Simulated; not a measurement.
# Single-point calculation, with input and output: ZrO2

The run: single-point calculation of ZrO2 (P-1, 6 atoms in the cell). Method and program: DFT LDA, scalar-relativistic, plane waves, PAW, PAW set soft_1, no spin polarisation.

The structure derives from an entry of the Crystallography Open Database. Figures and captions count atoms from 1; the log counts them from 0 in places.

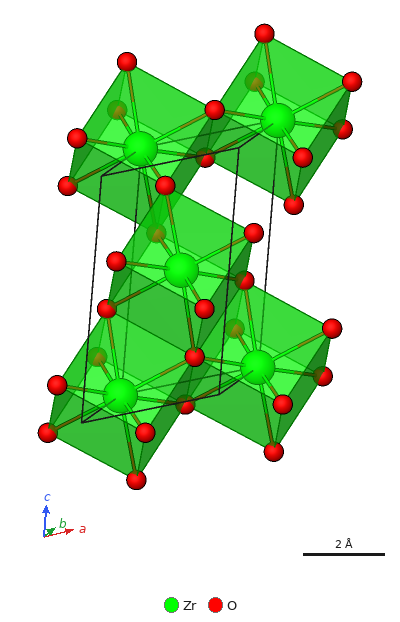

Figure 1. The structure (polyhedral view of the cell of the calculation, seen slightly off an axis; polyhedra are completed across the faces of the cell).

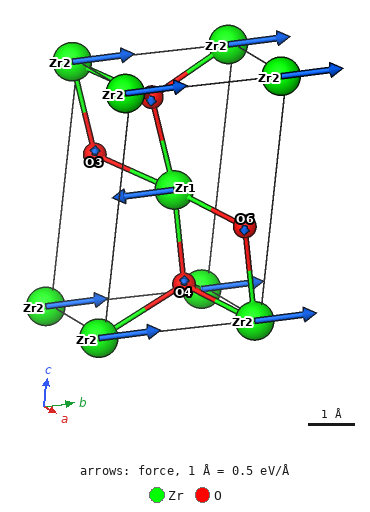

Figure 2. Forces on the atoms as blue arrows (ball-and-stick view of the cell of the calculation, seen slightly off an axis; atoms are numbered from 1 in the order of the input). The largest act on Zr1, Zr2 (0.71 eV/Å). The geometry is not a stationary point of this energy.

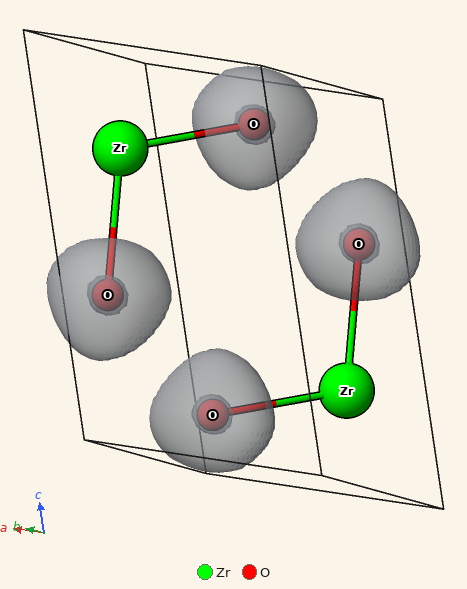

Figure 3. Isosurface of the ELF at 0.6 (grey), seen at an oblique angle. Core shells and regions of very low density are left out. Sticks mark near contacts. The outline is the cell set on symmetry axes. Values along the shortest contacts: Zr–O (2.09 Å): the ELF peaks at about 0.80 in the valence shell of O, 0.6 Å from its nucleus, and drops to about 0.25 between the two atoms. Zr–O (2.17 Å): the ELF peaks at about 0.85 in the valence shell of O, 0.6 Å from its nucleus, and drops to about 0.20 between the two atoms. Core electrons are frozen (PAW), so the fields are smoothed inside the atomic spheres.

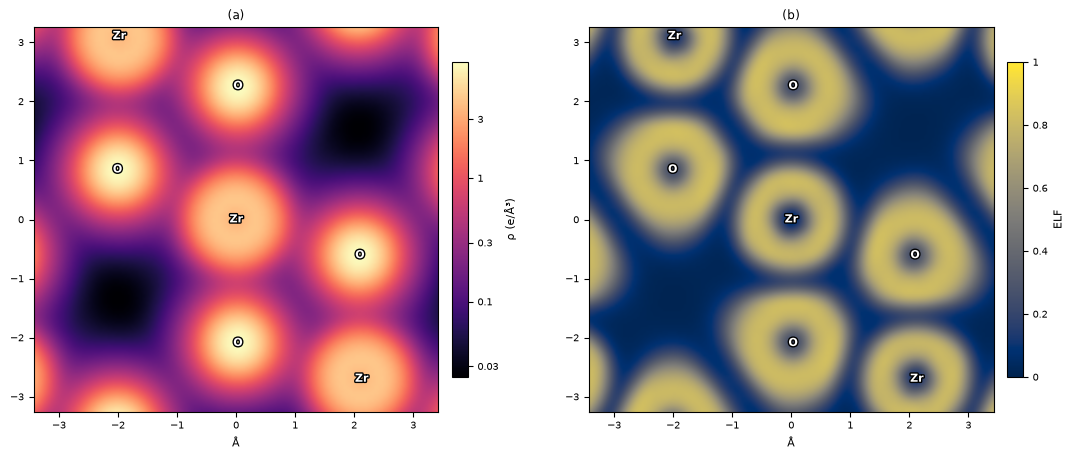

Figure 4. (a) valence charge density (pseudo); (b) electron localisation function on the (11̄0) plane of the conventional cell. Zr–O (2.09 Å): the density is about 0.7 e/Å³ at the midpoint; the ELF peaks at about 0.80 in the valence shell of O, 0.6 Å from its nucleus, and drops to about 0.25 between the two atoms. Zr–O (2.18 Å): ρ at the midpoint is about 0.56 e/Å³; the ELF peaks at about 0.85 in the valence shell of O, 0.6 Å from its nucleus, and drops to about 0.20 between the two atoms. Zr–O (2.26 Å): ρ at the midpoint is about 0.46 e/Å³; the ELF peaks at about 0.85 in the valence shell of O, 0.6 Å from its nucleus, and drops to about 0.15 between the two atoms. Away from the nuclei the density in this plane falls to 0.02 e/Å³ at its lowest. The strong features right at Zr lie inside the PAW spheres (semicore, d or f shells) and say nothing about bonding.

The input and output of the run follow.

## Input file
```yaml
crystal:
  lattice:
    - [0.0, -2.5133804948, -2.5133804948]
    - [-2.5133804948, 0.0, -2.5133804948]
    - [2.5133804948, 2.5133804948, -5.0267609896]
  atoms:
    - { symbol: Zr, position: [0.4981663946, 0.5350968203, 0.4999999615] }
    - { symbol: Zr, position: [0.0018336054, 0.9649031797, 3.85e-08] }
    - { symbol: O, position: [0.1246711156, 0.1312944611, 0.6249999496] }
    - { symbol: O, position: [0.6253288844, 0.6187055389, 0.1250000504] }
    - { symbol: O, position: [0.3753288844, 0.3687055389, 0.8750000504] }
    - { symbol: O, position: [0.8746711156, 0.8812944611, 0.3749999496] }
basis:
  ecutwfc: 520.0
kpoints:
  mp_grid: { grid: [9, 9, 8] }
hamiltonian:
  xc: lda
  pseudopotentials: { kind: paw, paw: { folder: soft_1 } }
scf:
  occupations: { method: gaussian, width: 0.05 }
output:
  forces: true
  stress: true
  eigenvalues: true
  write_density: true
  write_potential: true
  elf: true
  volumetric_format: npy
```

Launch command:
```bash
dft run input.yaml --threads 2 --pin off --max-ram 4096MiB --backend cpu --events-out ev --progress --plain --runs-dir out
```

## Output
```
Warning: [file] the record states the generating functional pbe (its physics header spells it `PBE`), which answers neither for hamiltonian.xc's functional nor for the lda family's — results may be inconsistent (PPs are generated against a specific XC)
Warning: [file] the record states the generating functional pbe (its physics header spells it `PBE`), which answers neither for hamiltonian.xc's functional nor for the lda family's — results may be inconsistent (PPs are generated against a specific XC)
Engine: dft, aarch64-unknown-linux-gnu
Pseudopotentials: kind: paw
Pseudopotential: Zr, paw, valence charge 12, recommended cutoff 420 eV (normal), [file]
Pseudopotential: O, paw, valence charge 6, recommended cutoff 420 eV (normal), [file]
Functional definition: SPW92
  exchange = slater_x
  correlation = pw_c
Crystal: 6 atoms, lattice volume = 63.509 Å³
Basis set: ecut = 520 eV, 1731 PW (Γ)
Bands: 30, of which v1, the nominal top of the filled ones, is band 24 counted from 1 (23 counted from 0)
Symmetry: 2 space group operations
Space group: P-1 (ITA 2), of the structure as read, at distance tolerance 4.0e-5 Å
k-points: 325 of 648
Non-local potential: Zr, projectors of the file, l = 0: 3, l = 1: 2, l = 2: 2, l = 3: 1
Non-local potential: O, projectors of the file, l = 0: 2, l = 1: 2, l = 2: 1
PAW form: soft (Blöchl's): semilocal exchange-correlation on the pseudo side does not see the compensation charge
PAW frozen core: Zr, regenerated for the run's functional, and the local potential with it (the file was generated under x = pbe(κ = 0.804, μ = 0.2195149727645171), c = pbe(β = 0.06672455060314922))
PAW frozen core: O, regenerated for the run's functional, and the local potential with it (the file was generated under x = pbe(κ = 0.804, μ = 0.2195149727645171), c = pbe(β = 0.06672455060314922))
PAW one-centre angular grid: Zr, 590 points (default); XC on 64 Gauss nodes
PAW one-centre angular grid: O, 110 points (default); XC on 64 Gauss nodes
Initial density: superposition of atomic densities (chi_scale 0.1, normalization cell, long waves kept (reshape's long-wave potential 0.00 eV rms))
Initial wavefunctions: pseudopotential atomic-orbital guess
Functional: x = slater, c = lda
SCF iter   1: F=—  HF=-10387.453203 eV  |F-HF|=—  |Δ(HF+E_count)|=         —  Δρ=5.66e-2  dr2=1.89e0  ethr=3.10e-3  ⟨swp⟩=5.9  Hψ=40570  notcnv=0
preconditioner: auto → Resta (q_TF=auto, 2.604 Å⁻¹)  ε∞=4.3  [insulator: Δε(μ)=3.866 eV  Ē_g=16.978 eV  σ=0.050 eV  W_gap=1.00  n_scr=22 (ndim 8)  ℏωp=30.9 eV  f_vac=0.000  D(μ)=0.00/eV (n_scr^D=0)  ε∞_Penn≈4.3]
SCF iter   2: F=—  HF=-10387.207949 eV  |F-HF|=—  |Δ(HF+E_count)|=   2.45e-1  Δρ=3.27e-2  dr2=5.19e-1  ethr=3.10e-3  ⟨swp⟩=2.9  Hψ=18302  notcnv=0  defer=599
SCF iter   3: F=—  HF=-10387.125801 eV  |F-HF|=—  |Δ(HF+E_count)|=   8.21e-2  Δρ=1.38e-2  dr2=1.45e-1  ethr=1.08e-3  ⟨swp⟩=2.0  Hψ=14116  notcnv=0  defer=650
SCF iter   4: F=—  HF=-10387.094501 eV  |F-HF|=—  |Δ(HF+E_count)|=   3.13e-2  Δρ=3.22e-3  dr2=5.36e-3  ethr=3.01e-4  ⟨swp⟩=2.0  Hψ=15586  notcnv=0  defer=650
SCF iter   5: F=—  HF=-10387.095541 eV  |F-HF|=—  |Δ(HF+E_count)|=   1.04e-3  Δρ=4.18e-4  dr2=1.06e-4  ethr=1.12e-5  ⟨swp⟩=1.1  Hψ=9800  notcnv=0  defer=650
SCF iter   6: F=—  HF=-10387.095606 eV  |F-HF|=—  |Δ(HF+E_count)|=   6.52e-5  Δρ=7.46e-5  dr2=1.58e-6  ethr=2.22e-7  ⟨swp⟩=2.6  Hψ=17469  notcnv=0  defer=650
SCF iter   7: F=—  HF=-10387.095607 eV  |F-HF|=—  |Δ(HF+E_count)|=   1.05e-6  Δρ=1.18e-5  dr2=6.48e-8  ethr=2.08e-10  ⟨swp⟩=14.3  Hψ=73749  notcnv=0
SCF iter   8: F=—  HF=-10387.095607 eV  |F-HF|=—  |Δ(HF+E_count)|=   3.43e-8  Δρ=1.42e-5  dr2=1.06e-7  ethr=1.35e-10  ⟨swp⟩=2.0  Hψ=14301  notcnv=0
SCF iter   9: F=-10387.095607 eV  HF=-10387.095607 eV  |F-HF|=3.24e-10  |Δ(HF+E_count)|=   2.19e-8  Δρ=1.11e-6  dr2=3.06e-10  ethr=1.35e-10  ⟨swp⟩=6.0  Hψ=57240  notcnv=0
SCF 1 converged in 9 iterations: F = -10387.095607 eV  dr2 = 3.06e-10
  greatest PAW one-centre occupation: 0.993 electrons in one spin orbital (limit 2), on the Zr atom at site 1 (counted from 0), in its partial waves of l = 0
SCF converged after 9 iterations
Free energy (F): -10387.095607 eV
Harris-Foulkes:  -10387.095607 eV  (|F-HF|=3.24e-10)
Internal energy: -10387.095607 eV  (E = F + TS)
E sigma→0 (E₀):  -10387.095607 eV
Fermi energy:    14.028613 eV
--- Per-component energies (eV) ---
  E_band       = -108.281748
  E_kinetic    = 1312.635162
  E_local      = -2177.955930  (includes V_loc(G=0)·N_el)
  E_nonlocal   = 369.901991
  E_hartree    = 746.491132
  E_xc         = -594.315484
  E_vxc        = -734.287089  (∫ρ·V_xc dr)
  E_paw        = -6324.110468  (= ΣΔE_a)
  E_vpaw       = -371.558949  (= ΣTr[D̂ρ^β])
  E_aug_tail   = 0.000876  (compensation charges beyond the density's cutoff)
  E_ewald      = -3720.871371
  E_core_change = 1.128486  (= ΣΔE_core)
  E_smearing   = -0.000000  (= −TS)
  E_closure    = -0.000000  (closes the sum)
  Σ components = -10387.095607   (vs F -10387.095607, Δ=0.00e0)
--- Forces (eV/Å), atoms counted from 1 ---
  atom   1  Zr     0.51541785    -0.02900370     0.49207650
  atom   2  Zr    -0.51541785     0.02900370    -0.49207650
  atom   3  O      0.01092181     0.11592316    -0.02214348
  atom   4  O      0.01002928     0.11446455    -0.02036682
  atom   5  O     -0.01092181    -0.11592316     0.02214348
  atom   6  O     -0.01002928    -0.11446455     0.02036682
  max |Σ_I F_I| component: 0.00e0 eV/Å
--- Stress (GPa, compression-positive) ---
        0.873162      -0.007947       0.960794
       -0.007947       1.561926      -0.106570
        0.960794      -0.106570       0.939216
  P = ⅓ Tr σ = 1.1248 GPa (11.248 kbar)
--- Band table (eV; the first three rows and the last of 325) ---
  k-point 0: bands = ["-35.3096", "-35.2480", "-14.0488", "-13.3099", "-13.2976", "-13.2362", "-13.2140", "-13.2018", "-5.7665", "-4.7194", "-3.2902", "-2.9982", "6.8402", "6.8693", "6.8836", "7.9085", "7.9425", "9.7090", "9.7929", "10.6058", "10.6242", "11.6540", "11.7445", "11.7742", "15.7819", "15.7904", "16.4804", "16.5850", "18.8208", "18.9628"]
  k-point 1: bands = ["-35.3072", "-35.2503", "-14.0209", "-13.3125", "-13.2950", "-13.2380", "-13.2344", "-13.2166", "-5.7008", "-4.7152", "-3.3325", "-3.0448", "6.9047", "6.9091", "6.9762", "7.8765", "7.9094", "9.6133", "9.8546", "10.6084", "10.6272", "11.5680", "11.6708", "11.6870", "15.8637", "15.8749", "16.5191", "16.6194", "18.7865", "19.1089"]
  k-point 2: bands = ["-35.3006", "-35.2570", "-13.9401", "-13.3622", "-13.2881", "-13.2812", "-13.2427", "-13.2245", "-5.5183", "-4.7238", "-3.4284", "-3.1682", "7.0205", "7.0224", "7.3021", "7.7803", "7.8121", "9.3394", "10.0223", "10.6335", "10.6525", "11.3272", "11.4746", "11.4849", "16.0685", "16.0875", "16.6022", "16.6903", "18.8000", "19.4511"]
  k-point 324: bands = ["-35.2401", "-35.2356", "-13.9351", "-13.9174", "-13.5893", "-13.5746", "-13.3748", "-13.3498", "-4.1877", "-4.0377", "-3.7101", "-3.6321", "7.0974", "7.4359", "8.1307", "8.2075", "8.8207", "8.9629", "10.2729", "10.3246", "10.9506", "11.2041", "11.3880", "11.5729", "16.4089", "16.5295", "16.9785", "17.1393", "18.9218", "19.0447"]
```

## Key numbers

```json
{"quantity": "outcome", "value": "converged"}
{"quantity": "space group (tolerance 0.01 Å)", "value": "P-1 (2)"}
{"quantity": "electrons treated", "value": "48"}
{"quantity": "free energy", "value": "−10387.0956 eV"}
{"quantity": "Fermi energy", "value": "14.029 eV"}
{"quantity": "gap on the k-point mesh", "value": "3.51 eV"}
{"quantity": "pressure", "value": "1.12 GPa"}
{"quantity": "largest force (length of the vector)", "value": "0.713 eV/Å"}
{"quantity": "hardware", "value": "2 threads of Arm Neoverse N1, 98 GiB of memory available, shared host"}
{"quantity": "wall time", "value": "66 s (CPU time 2.2 min)"}
{"quantity": "peak memory", "value": "0.77 GiB"}
```

## Notes

The program warns: the PAW datasets were made with another functional.
